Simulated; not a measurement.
LaNiSn (amorphous cell)

Input file:

```
crystal:
  lattice:
    - [7.5375556684, 0.0, 0.0]
    - [0.0, 7.5375556684, 0.0]
    - [0.0, 0.0, 7.5375556684]
  atoms:
    - { symbol: La, position: [0.7349561266, 0.9569696172, 0.1339456643] }
    - { symbol: La, position: [0.7069493848, 0.4417776845, 0.5224666698] }
    - { symbol: La, position: [0.2661359932, 0.4543224041, 0.5826619142] }
    - { symbol: La, position: [0.2631249567, 0.9346513068, 0.1030371913] }
    - { symbol: La, position: [0.3722698661, 0.9358460551, 0.5899887286] }
    - { symbol: La, position: [0.207977602, 0.4137517426, 0.0911990292] }
    - { symbol: Ni, position: [0.6459103841, 0.7435907965, 0.7599896346] }
    - { symbol: Ni, position: [0.3599592716, 0.6667973858, 0.3034157861] }
    - { symbol: Ni, position: [0.3512504119, 0.184612913, 0.3681388067] }
    - { symbol: Ni, position: [0.6455296959, 0.7301003774, 0.3977535069] }
    - { symbol: Ni, position: [0.3539091678, 0.6824032599, 0.858336865] }
    - { symbol: Ni, position: [0.5602010219, 0.2760095397, 0.1824334087] }
    - { symbol: Sn, position: [0.9654606224, 0.1657852899, 0.7952745716] }
    - { symbol: Sn, position: [0.0005248911, 0.1569500388, 0.3936408213] }
    - { symbol: Sn, position: [0.5584701437, 0.2268662561, 0.8529598022] }
    - { symbol: Sn, position: [0.6186476352, 0.5770415125, 0.0572833658] }
    - { symbol: Sn, position: [-0.0014670039, 0.7276082312, 0.3865703931] }
    - { symbol: Sn, position: [0.988660212, 0.7295641023, 0.8039111463] }
basis:
  ecutwfc: 420
kpoints:
  mp_grid: { grid: [2, 2, 2] }
hamiltonian:
  xc: pbesol
scf:
  occupations: { method: gaussian, width: 0.05 }
  n_extra_bands: 126
output:
  forces: true
  stress: true
  eigenvalues: true
  populations: true
  dos: { projected: true, de: 0.05 }
  bader: true
  write_density: true
  write_potential: true
  elf: true
  volumetric_format: npy
```

Launched as:

```sh
dft run input.yaml --threads 8 --pin off --max-ram 14336MiB --backend cpu --events-out ev --progress --plain --runs-dir out
```

Not relaxed (largest force component 1.0 eV/Å); computed without spin polarisation.

Level of theory: DFT PBEsol, scalar-relativistic, plane waves, PAW.

Question: What can the converged valence pseudo-density and electron localisation function tell about the bonding?

Answer: Ni–Ni (2.32 Å): the density is about 0.45 e/Å³ at the midpoint; the ELF is about 0.25 at the midpoint; no localised pair shows between them.
Bader's partition of the density gives La +1.04 to +1.20, Ni −0.81 to −0.48 and Sn −0.63 to +0.04 e.

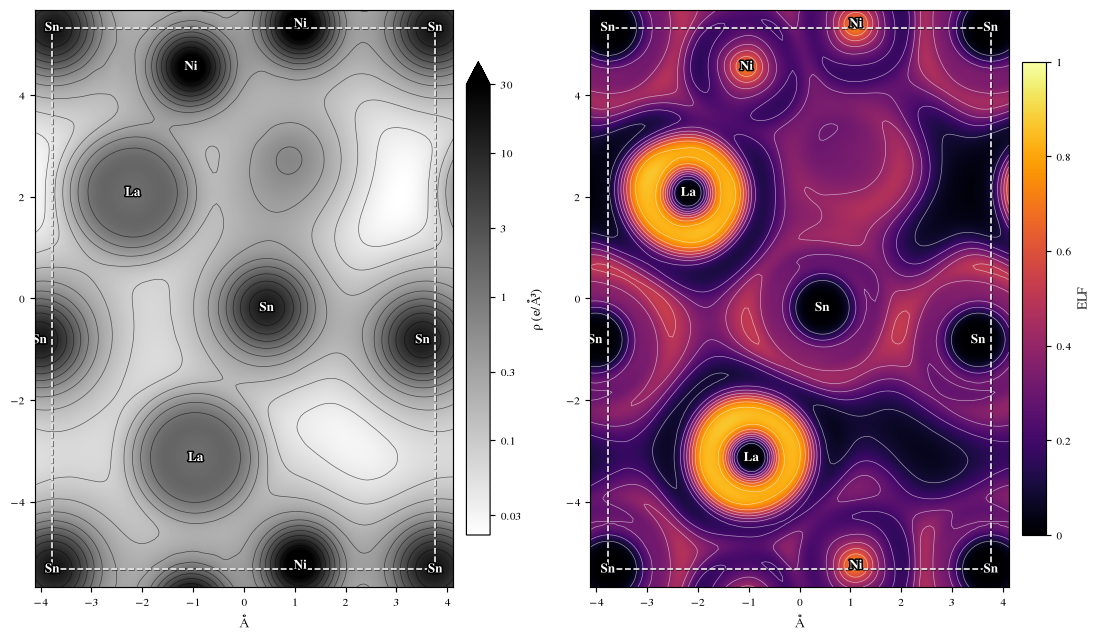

Computed valence pseudo-density and electron localisation function on the (011̄) plane of the calculation cell, in this order. 

In a PAW calculation such maps are meaningful between the atoms, not at the nuclei.

Cost: the PBEsol single point behind this (18 atoms in its input) took 38 s (wall time) on 8 threads of Arm Neoverse V1, with a peak memory of 3.5 GiB. The host was shared with other jobs. The program was a development build.
